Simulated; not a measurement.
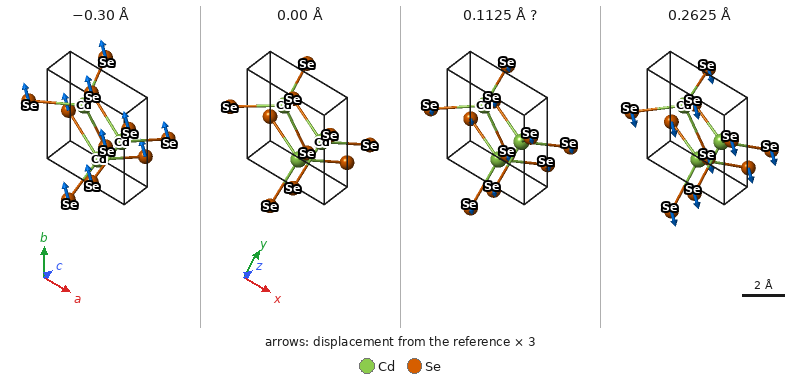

A scan of solid CdSe (P6_3mc): the whole Se sublattice is shifted rigidly, along Cartesian [1 -1 0], all else fixed. A ball-and-stick model of the cell of the calculation, seen along the c axis, with a slight tilt. Blue arrows: displacements from the reference.

These are results of an electronic-structure code, DFT r2SCAN, scalar-relativistic, plane waves, PAW, not measurements. Settings: plane-wave cutoff 500 eV; k-point mesh 6 × 6 × 4; occupations gaussian; smearing width 0.05 eV; no spin polarisation. Energies (free energies at the smearing named) are counted from the cell as listed in its source, which wasn't relaxed.

| displacement (Å) | ΔE (meV/cell) |
| --- | --- |
| −0.3000 | 485 |
| −0.1500 | 116 |
| 0.0000 | 0 |
| 0.0750 | 29 |
| 0.1125 | ? |
| 0.1875 | 183 |
| 0.2250 | 266 |
| 0.2625 | 366 |

One row is withheld. What is its energy?

A straight line between the two neighbours gives 80 meV/cell. A cubic through the four nearest rows (0.0000, 0.0750, 0.1875, 0.2250) gives, with Lagrange weights, (−0.1000)(0) + (0.7500)(29) + (0.6000)(183) + (−0.2500)(266) = 65 meV/cell. The calculation gives 65 meV/cell, so the cubic is right to the digits shown and the straight line 15 meV/cell too high, as the curve bends upwards here.

The whole profile:

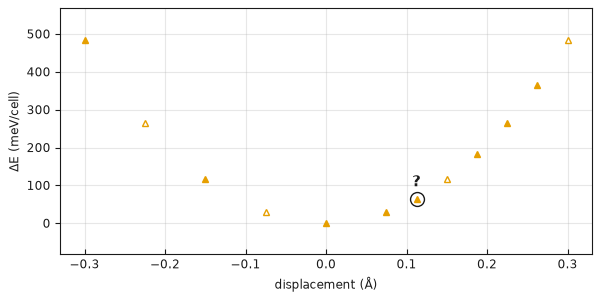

Time and hardware: 8 of the runs behind this (r2SCAN single point; inputs of 4 atoms) needed 23 to 96 s of wall time each (median 85 s), on one thread of Arm Neoverse V2 or Intel Xeon Platinum 8259CL (Skylake/Cascade Lake). Launch command: `dft run input.yaml --threads 1 --pin off --max-ram 2560MiB --backend cpu --events-out ev --progress --plain --runs-dir out`. The hosts were shared, and the program was a development build.
